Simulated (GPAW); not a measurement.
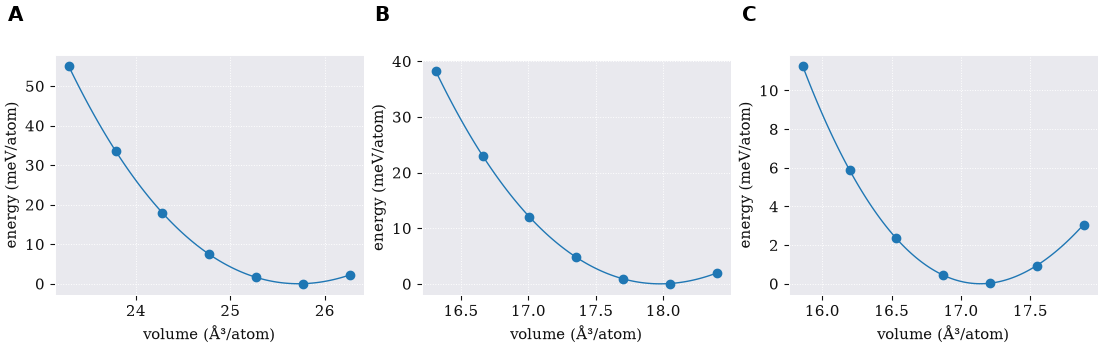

Each panel shows the energy against volume for one of these solids: LiCl, Fm-3m (No. 225); PbF₂, Fm-3m (No. 225); ScTe, P6_3/mmc (No. 194).

How it was computed, with GPAW 26.7.0: PAW DFT in plane waves, on a grid or in atomic orbitals, no spin polarisation; energies at scaled volumes of the given cell, shape and fractions fixed, counted from the fit's minimum, third-order Birch-Murnaghan fit. Level: PBE.

Which panel belongs to which solid?

A is ScTe (energy from 0.02 meV/atom to 54.96 meV/atom, V0 25.72 Å³/atom, B0 64.3 GPa); B is PbF₂ (energy from −0.02 meV/atom to 38.23 meV/atom, V0 17.98 Å³/atom, B0 66.5 GPa); C is LiCl (energy from 0.03 meV/atom to 11.24 meV/atom, V0 17.14 Å³/atom, B0 32.8 GPa).

For PbF₂, limits of the calculation: spin-orbit coupling left out, heavy elements.

For ScTe, limits of the calculation: the atomic fractions, and in a volume scan the shape, are frozen while scaling, which makes layered, chain and framework solids too stiff.

Cost: 3 timed runs behind this (PBE equation of state; inputs of 2 to 4 atoms) took 77 s to 9.5 min of wall time each, on one thread of Arm Neoverse V1. The hosts were shared, so the times are rough.
